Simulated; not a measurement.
System: wurtzite MgSe, space group P6_3mc, 4 atoms in the cell.

```
Se Mg
1.0
     4.22147    0.00000    0.00000
    -2.11073    3.65590    0.00000
     0.00000    0.00000    6.81672
Se Mg
2 2
Cartesian
  0.0000 2.4373 2.5678
  2.1107 1.2186 5.9761
  0.0000 2.4373 6.8052
  2.1107 1.2186 3.3969
```

Computed with an electronic-structure code: PBEsol, all-electron LAPW, no spin polarisation, no spin-orbit coupling, 7×7×4 k mesh.

Predict the main features of the band structure. The path is Γ–M–K–Γ–A–L–H–A.

A semiconductor. The gap along this path is 2.52 eV and direct: both edges lie at Γ. The top valence level at Γ is a single band, not degenerate (spin aside). The next level lies only 0.06 eV lower. The top valence band spans 1.4 eV and the lowest conduction band 2.5 eV. The direct gaps are 4.36 eV at A, 2.52 eV at Γ and 4.79 eV at L.

Spin-orbit coupling is left out, which matters for Se. LDA, GGA and most meta-GGA functionals understate gaps. The usual form of MgSe is rocksalt.

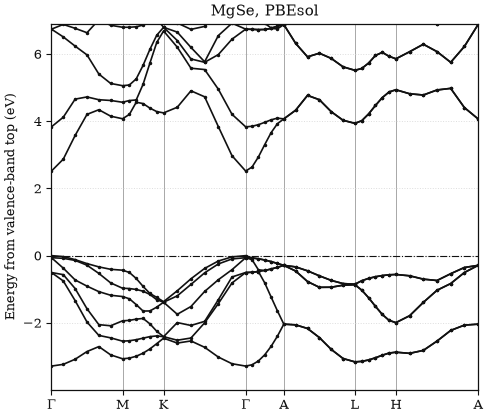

Band structure. Energies are counted from the top of the valence band. The path runs straight from each named point to the next. The path has few k points, so lines between them are rough.

Run time: a run of the PBEsol band structure behind this (4 atoms in its input) took 18 s on 2 threads of Arm Neoverse V2, with a peak memory of 0.34 GiB. Command: `dft run input.yaml --threads 2 --pin off --max-ram 6144MiB --backend cpu --events-out ev --progress --plain --runs-dir out`. The host was shared with other jobs. The program was a development build.
